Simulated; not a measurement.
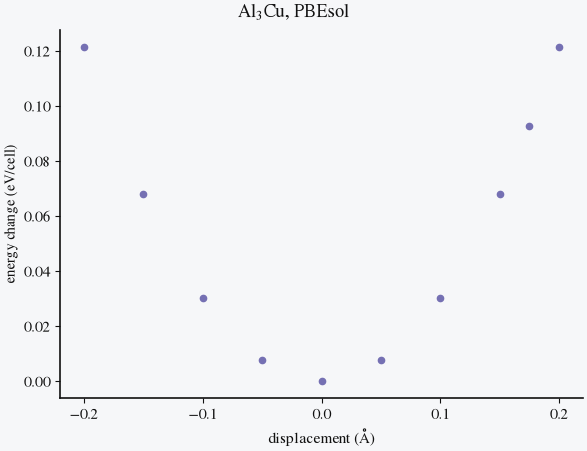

The figure shows the energy change against displacement for Al₃Cu, space group P4/mmm (No. 123).

Starting cell:
```xyz
4
Lattice="2.7797 0.0000 0.0000 0.0000 2.7797 0.0000 0.0000 0.0000 7.6030" Properties=species:S:1:pos:R:3 pbc="T T T"
Al    0.0000    0.0000    3.8015
Al    1.3898    1.3898    1.6779
Al    1.3898    1.3898    5.9251
Cu    0.0000    0.0000    0.0000
```

Computed with an electronic-structure code: all atoms of one element of a crystal moved along a line, all else fixed, by plane-wave density functional theory with PAW datasets, free energies less that of the undisturbed cell, pressure positive in compression; scalar-relativistic. Level: PBEsol, no spin polarisation.

- wave cutoff: 420 eV
- k mesh: 18×18×6
- occupations: Gaussian
- smearing width: 0.15 eV
- k shift: (0, 0, 0) (mesh steps)
- start: relaxed
- moved element: Al
- direction: (0, 0, −1) (Cartesian unit vector)

The points at displacement −0.15, −0.05, 0.1 and 0.2 follow from computed ones by symmetry.

From this curve and the settings, what does the calculation give for the force along the direction (sum over moved atoms) and pressure at the same points?

The force along the direction (sum over moved atoms) falls from 1.22 eV/Å at displacement −0.200 Å to −1.22 eV/Å at 0.200 Å, and changes sign near 0.000 Å. The pressure goes from 1.148 GPa at displacement −0.200 Å to 1.148 GPa at 0.200 Å, not monotonically, with a low of −0.004 GPa at 0.000 Å.

```tsv
displacement (Å)	force along the direction (sum over moved atoms) (eV/Å)	pressure (GPa)
-0.200	1.22	1.148
-0.150	0.91	0.645
-0.100	0.61	0.285
-0.050	0.30	0.069
0.000	0.00	-0.004
0.050	-0.30	0.069
0.100	-0.61	0.285
0.150	-0.91	0.645
0.175	-1.06	0.879
0.200	-1.22	1.148
```

Timing: 6 of the runs behind this (PBEsol single point; inputs of 4 atoms) took 36 to 41 s of wall time each (median 41 s), on 1 to 2 threads of AMD EPYC (Zen 3) or Arm Neoverse N1. Launch command of the longest: `dft run input.yaml --threads 1 --pin off --max-ram 2560MiB --backend cpu --events-out ev --progress --plain --runs-dir out`. The hosts were shared, so the times are rough. The program was a development build.
